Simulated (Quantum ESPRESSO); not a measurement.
**Run report: SiC, projected density-of-states run (part 2 of 2)**

The same run, continued: SiC (P6₃mc, 4 atoms in the cell); Kohn-Sham DFT of a periodic cell, SCAN, SG15 PBE 1.2 (Quantum ESPRESSO 7.5); cutoff 952.4 eV, 10×10×5 k-mesh, Gaussian smearing of 0.2 eV. The structure derives from an entry of the Crystallography Open Database.

Geometry of the input (Å; fractional positions):
```
3.0760  0.0000  0.0000
-1.5380  2.6639  0.0000
0.0000  0.0000  5.0480
Si 0.6667  0.3333  0.5000
Si 0.3333  0.6667  0.0000
C  0.6667  0.3333  0.8850
C  0.3333  0.6667  0.3850
```

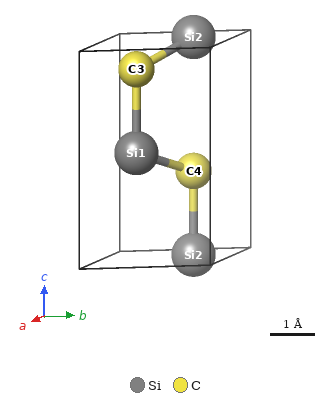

Figure 1. The input geometry (ball-and-stick view of the cell of the calculation, seen slightly off an axis; atoms are numbered from 1 in the order of the input).

The program's output, continued
```
    -5.7413  -2.4411   1.6935   4.1122   5.6931   6.6719   8.2836   8.6572
    14.7960  15.8647  17.2025  17.4537  17.9178  19.3260

          k = 0.1000 0.2887 0.1219 (  2760 PWs)   bands (ev):

    -5.5466  -3.0331   2.4013   4.4733   5.4731   6.5038   7.9874   8.5982
    14.6159  15.8064  16.3510  17.9740  18.4071  19.5357

          k = 0.1000 0.2887 0.2437 (  2753 PWs)   bands (ev):

    -4.9753  -4.0801   3.5777   4.6056   5.7138   6.7318   7.3186   7.6363
    14.6555  15.3558  16.8365  17.9021  18.9307  19.0967

          k = 0.1000 0.4041 0.0000 (  2755 PWs)   bands (ev):

    -4.7602  -1.8809   1.7984   3.2320   4.3982   5.6700   7.6402   7.8037
    14.0632  14.6822  17.3870  17.6458  18.8315  20.4179

          k = 0.1000 0.4041 0.1219 (  2758 PWs)   bands (ev):

    -4.5748  -2.3230   1.7746   3.7890   4.2626   5.7599   7.4416   8.0399
    13.9425  14.6680  16.5074  17.6801  19.0507  20.0091

          k = 0.1000 0.4041 0.2437 (  2764 PWs)   bands (ev):

    -4.0361  -3.2151   2.1532   2.9284   5.7690   6.3387   6.7716   7.7634
    13.8588  14.6738  15.9311  17.2421  18.9403  20.2632

          k = 0.1000 0.5196 0.0000 (  2762 PWs)   bands (ev):

    -3.7042  -1.9032   1.3732   3.0845   3.9559   5.2867   6.5529   7.5386
    13.7097  14.0340  17.1400  17.9064  19.8914  20.4305

          k = 0.1000 0.5196 0.1219 (  2759 PWs)   bands (ev):

    -3.5404  -2.0257   1.0134   2.5027   4.7223   5.5733   7.0198   7.3821
    13.6759  13.9716  17.0492  17.3671  18.1086  20.8108

          k = 0.1000 0.5196 0.2437 (  2766 PWs)   bands (ev):

    -3.0833  -2.4752   0.9437   1.5503   5.6223   6.3752   6.8022   7.7792
    13.4115  14.1956  15.5963  16.2888  18.6913  20.7697

          k = 0.2000 0.3464 0.0000 (  2768 PWs)   bands (ev):

    -4.9112  -1.9250   2.0520   3.5289   4.2413   5.6160   7.2392   7.9019
    14.4472  16.1374  17.3461  17.3658  18.4375  19.6897

          k = 0.2000 0.3464 0.1219 (  2754 PWs)   bands (ev):

    -4.7238  -2.4069   2.1840   4.1160   4.3445   5.2996   6.8934   8.2173
    14.8508  15.4499  16.5710  17.5883  19.1708  19.6097

          k = 0.2000 0.3464 0.2437 (  2763 PWs)   bands (ev):

    -4.1779  -3.3393   2.6682   3.4351   5.4471   5.8747   6.3743   7.7968
    14.7954  15.1715  17.0390  17.8772  18.5381  19.2028

          k = 0.2000 0.4619 0.0000 (  2764 PWs)   bands (ev):

    -3.8670  -1.7017   1.8137   3.2805   4.0236   4.4308   6.5291   6.8982
    13.4073  16.0482  17.8227  18.6611  19.0760  20.4363

          k = 0.2000 0.4619 0.1219 (  2767 PWs)   bands (ev):

    -3.6970  -1.9257   1.5225   3.0155   4.1655   5.0437   6.1318   7.5254
    13.9269  15.9191  16.4232  18.0780  19.3116  19.8857

          k = 0.2000 0.4619 0.2437 (  2758 PWs)   bands (ev):

    -3.2150  -2.5335   1.5766   2.2031   4.5340   5.2655   6.7749   7.9011
    14.3453  15.0493  16.6596  16.9943  18.7985  19.6528

          k = 0.2000 0.5774 0.0000 (  2780 PWs)   bands (ev):

    -3.1124  -2.0039   1.7926   3.0214   3.6498   4.7434   6.1705   6.3049
    13.0306  15.9031  18.0765  18.9391  19.9628  20.1632

          k = 0.2000 0.5774 0.1219 (  2763 PWs)   bands (ev):

    -2.9706  -2.0173   1.3785   2.4049   3.7467   5.6591   5.8433   6.9666
    13.5664  16.0071  16.6710  17.6795  19.1024  20.9076

          k = 0.2000 0.5774 0.2437 (  2757 PWs)   bands (ev):

    -2.5982  -2.1934   1.0715   1.4983   4.2292   5.0058   7.1721   7.8158
    14.0812  15.1402  16.3453  16.5538  18.6750  19.7189

          k = 0.3000 0.5196 0.0000 (  2790 PWs)   bands (ev):

    -2.8903  -1.9948   2.3717   2.5606   3.3636   4.9394   5.5838   6.0393
    12.5521  17.8646  18.6102  19.0298  19.7835  19.8128

          k = 0.3000 0.5196 0.1219 (  2766 PWs)   bands (ev):

    -2.7589  -1.9898   1.8318   2.4161   3.0562   5.1334   5.8785   6.8322
    13.3332  16.6459  17.5190  17.8270  19.8101  20.8239

          k = 0.3000 0.5196 0.2437 (  2746 PWs)   bands (ev):

    -2.4253  -2.0979   1.3783   1.6792   3.4632   4.2615   7.3417   7.8006
    14.8780  14.9772  15.8395  17.1577  20.0818  20.5119

     the Fermi energy is    11.2449 ev

!    total energy              =     -38.61748470 Ry
     estimated scf accuracy    <          2.0E-10 Ry
     smearing contrib. (-TS)   =      -0.00000000 Ry
     internal energy E=F+TS    =     -38.61748470 Ry

     The total energy is F=E-TS. E is the sum of the following terms:
     one-electron contribution =      10.56749603 Ry
     hartree contribution      =       4.81163515 Ry
     xc contribution           =     -12.20742668 Ry
     ewald contribution        =     -41.78918921 Ry

     convergence has been achieved in  10 iterations

     Forces acting on atoms (cartesian axes, Ry/au):

     atom    1 type  1   force =     0.00000000    0.00000000    0.03035143
     atom    2 type  1   force =    -0.00000000   -0.00000000    0.03035143
     atom    3 type  2   force =    -0.00000000    0.00000000   -0.03035143
     atom    4 type  2   force =     0.00000000   -0.00000000   -0.03035143

     Total force =     0.060703     Total SCF correction =     0.000005

     Computing stress (Cartesian axis) and pressure

          total   stress  (Ry/bohr**3)                   (kbar)     P=       13.05
   0.00017690  -0.00000000   0.00000000           26.02       -0.00        0.00
  -0.00000000   0.00017690   0.00000000           -0.00       26.02        0.00
   0.00000000   0.00000000  -0.00008758            0.00        0.00      -12.88

=------------------------------------------------------------------------------=
   JOB DONE.
=------------------------------------------------------------------------------=
```

File pp_density.out
```
This program is part of the open-source Quantum ESPRESSO suite
     for quantum simulation of materials; please cite
         "P. Giannozzi et al., J. Phys.:Condens. Matter 21 395502 (2009);
         "P. Giannozzi et al., J. Phys.:Condens. Matter 29 465901 (2017);
         "P. Giannozzi et al., J. Chem. Phys. 152 154105 (2020);
          URL
     in publications or presentations arising from this work. More details at

     ./tmp/pwscf.save/

     WARNING: libxc functional with ID  263 depends
      on external parameters: check the user_guide of
      QE if you need to modify them or to check their
      default values.

     IMPORTANT: XC functional enforced from input :
     Exchange-correlation= SCAN
                           (   0   0   0   0   0 263 267)
     Any further DFT definition will be discarded
     Please, verify this is what you really want

     G-vector sticks info
     --------------------
     sticks:   dense  smooth     PW     G-vecs:    dense   smooth      PW
     Sum         649     649    199                22119    22119    3525

     Using Slab Decomposition

     Reading meta-gga kinetic term

     Calling punch_plot, plot_num =   0
     Writing data to file  density.dat
     Reading data from file  density.dat

     Writing data to be plotted to file density.cube
     Plot Type: 3D                     Output format: Gaussian cube

=------------------------------------------------------------------------------=
   JOB DONE.
=------------------------------------------------------------------------------=
```

File pp_potential.out
```
This program is part of the open-source Quantum ESPRESSO suite
     for quantum simulation of materials; please cite
         "P. Giannozzi et al., J. Phys.:Condens. Matter 21 395502 (2009);
         "P. Giannozzi et al., J. Phys.:Condens. Matter 29 465901 (2017);
         "P. Giannozzi et al., J. Chem. Phys. 152 154105 (2020);
          URL
     in publications or presentations arising from this work. More details at

     ./tmp/pwscf.save/

     WARNING: libxc functional with ID  263 depends
      on external parameters: check the user_guide of
      QE if you need to modify them or to check their
      default values.

     IMPORTANT: XC functional enforced from input :
     Exchange-correlation= SCAN
                           (   0   0   0   0   0 263 267)
     Any further DFT definition will be discarded
     Please, verify this is what you really want

     G-vector sticks info
     --------------------
     sticks:   dense  smooth     PW     G-vecs:    dense   smooth      PW
     Sum         649     649    199                22119    22119    3525

     Using Slab Decomposition

     Reading meta-gga kinetic term

     Calling punch_plot, plot_num =  11
     Writing data to file  potential.dat
     Reading data from file  potential.dat

     Writing data to be plotted to file potential.cube
     Plot Type: 3D                     Output format: Gaussian cube

=------------------------------------------------------------------------------=
   JOB DONE.
=------------------------------------------------------------------------------=
```

File nscf.out
```
This program is part of the open-source Quantum ESPRESSO suite
     for quantum simulation of materials; please cite
         "P. Giannozzi et al., J. Phys.:Condens. Matter 21 395502 (2009);
         "P. Giannozzi et al., J. Phys.:Condens. Matter 29 465901 (2017);
         "P. Giannozzi et al., J. Chem. Phys. 152 154105 (2020);
          URL
     in publications or presentations arising from this work. More details at

     IMPORTANT: XC functional enforced from input :
     Exchange-correlation= SCAN
                           (   0   0   0   0   0 263 267)
     Any further DFT definition will be discarded
     Please, verify this is what you really want

     Atomic positions and unit cell read from directory:
     ./tmp/pwscf.save/

     [opt_tetra]  Optimized tetrahedron method is used.

     G-vector sticks info
     --------------------
     sticks:   dense  smooth     PW     G-vecs:    dense   smooth      PW
     Sum         649     649    199                22119    22119    3669

     Using Slab Decomposition

     bravais-lattice index     =            4
     lattice parameter (alat)  =       5.8128  a.u.
     unit-cell volume          =     279.1382 (a.u.)^3
     number of atoms/cell      =            4
     number of atomic types    =            2
     number of electrons       =        16.00
     number of Kohn-Sham states=           14
     kinetic-energy cutoff     =      70.0000  Ry
     charge density cutoff     =     280.0000  Ry
     Exchange-correlation= SCAN
                           (   0   0   0   0   0 263 267)

     celldm(1)=   5.812798  celldm(2)=   0.000000  celldm(3)=   1.641092
     celldm(4)=   0.000000  celldm(5)=   0.000000  celldm(6)=   0.000000

     crystal axes: (cart. coord. in units of alat)
               a(1) = (   1.000000   0.000000   0.000000 )
               a(2) = (  -0.500000   0.866025   0.000000 )
               a(3) = (   0.000000   0.000000   1.641092 )

     reciprocal axes: (cart. coord. in units 2 pi/alat)
               b(1) = (  1.000000  0.577350 -0.000000 )
               b(2) = (  0.000000  1.154701  0.000000 )
               b(3) = (  0.000000 -0.000000  0.609350 )

     PseudoPot. # 1 for Si read from file:
     Si_ONCV_PBE-1.2.upf
     Pseudo is Norm-conserving, Zval =  4.0
     Generated using ONCVPSP code by D. R. Hamann
     Using radial grid of  602 points,  4 beta functions with:
                l(1) =   0
                l(2) =   0
                l(3) =   1
                l(4) =   1

     PseudoPot. # 2 for C  read from file:
     C_ONCV_PBE-1.2.upf
     Pseudo is Norm-conserving, Zval =  4.0
     Generated using ONCVPSP code by D. R. Hamann
     Using radial grid of  602 points,  4 beta functions with:
                l(1) =   0
                l(2) =   0
                l(3) =   1
                l(4) =   1

     atomic species   valence    mass     pseudopotential
     Si                4.00    28.08500     Si( 1.00)
     C                 4.00    12.01100     C ( 1.00)

     12 Sym. Ops. (no inversion) found ( 6 have fractional translation)

   Cartesian axes

     site n.     atom                  positions (alat units)
         1        Si     tau(   1) = (   0.5000000   0.2886751   0.8205462  )
         2        Si     tau(   2) = (   0.0000000   0.5773503   0.0000000  )
         3        C      tau(   3) = (   0.5000000   0.2886751   1.4523667  )
         4        C      tau(   4) = (   0.0000000   0.5773503   0.6318205  )

     number of k points=   135 (tetrahedron method)

     Number of k-points >= 100: set verbosity='high' to print them.

     Dense  grid:    22119 G-vectors     FFT dimensions: (  32,  32,  54)

     WARNING: libxc functional with ID  263 depends
      on external parameters: check the user_guide of
      QE if you need to modify them or to check their
      default values.
     Reading meta-gga kinetic term

     The potential is recalculated from file :
     ./tmp/pwscf.save/charge-density

     Starting wfcs are random

     Band Structure Calculation
     Davidson diagonalization with overlap

     ethr =  6.25E-11,  avg # of iterations = 52.2

     End of band structure calculation

     Number of k-points >= 100: set verbosity='high' to print the bands.

     the Fermi energy is    10.8270 ev
     (compare with:    11.2449 eV, computed in scf)

=------------------------------------------------------------------------------=
   JOB DONE.
=------------------------------------------------------------------------------=
```

File projwfc.out
```
This program is part of the open-source Quantum ESPRESSO suite
     for quantum simulation of materials; please cite
         "P. Giannozzi et al., J. Phys.:Condens. Matter 21 395502 (2009);
         "P. Giannozzi et al., J. Phys.:Condens. Matter 29 465901 (2017);
         "P. Giannozzi et al., J. Chem. Phys. 152 154105 (2020);
          URL
     in publications or presentations arising from this work. More details at

     ./tmp/pwscf.save/

     WARNING: libxc functional with ID  263 depends
      on external parameters: check the user_guide of
      QE if you need to modify them or to check their
      default values.

     IMPORTANT: XC functional enforced from input :
     Exchange-correlation= SCAN
                           (   0   0   0   0   0 263 267)
     Any further DFT definition will be discarded
     Please, verify this is what you really want

     G-vector sticks info
     --------------------
     sticks:   dense  smooth     PW     G-vecs:    dense   smooth      PW
     Sum         649     649    199                22119    22119    3669

     Using Slab Decomposition

     Reading meta-gga kinetic term

     Optimized tetrahedron method (read from file)
     [opt_tetra]  Optimized tetrahedron method is used.

 %%%%%%%%%%%%%%%%%%%%%%%%%%%%%%%%%%%%%%%%%%%%%%%%%%%%%%%%%%%%%%%%%%%%%%%%%%%%%%
     Error in routine projwave (1):
     Cannot project on zero atomic wavefunctions!
 %%%%%%%%%%%%%%%%%%%%%%%%%%%%%%%%%%%%%%%%%%%%%%%%%%%%%%%%%%%%%%%%%%%%%%%%%%%%%%

     stopping ...
```

Outcome

```json
{"quantity": "outcome", "value": "refused by the program"}
{"quantity": "space group (tolerance 0.01 Å)", "value": "P6₃mc (186)"}
{"quantity": "electrons treated", "value": "16"}
{"quantity": "free energy", "value": "−525.4176 eV"}
{"quantity": "Fermi energy", "value": "11.245 eV"}
{"quantity": "gap on the k-point mesh", "value": "2.86 eV"}
{"quantity": "pressure", "value": "1.31 GPa"}
{"quantity": "largest force (length of the vector)", "value": "0.780 eV/Å"}
```

The program refused the input: “projwave (1): Cannot project on zero atomic wavefunctions!”

Run time: a run of the Quantum ESPRESSO calculation behind this (4 atoms in its input) lasted 2.6 min of wall time on one thread of Intel Xeon Platinum 8375C (Ice Lake). The host was shared, so the time is rough.
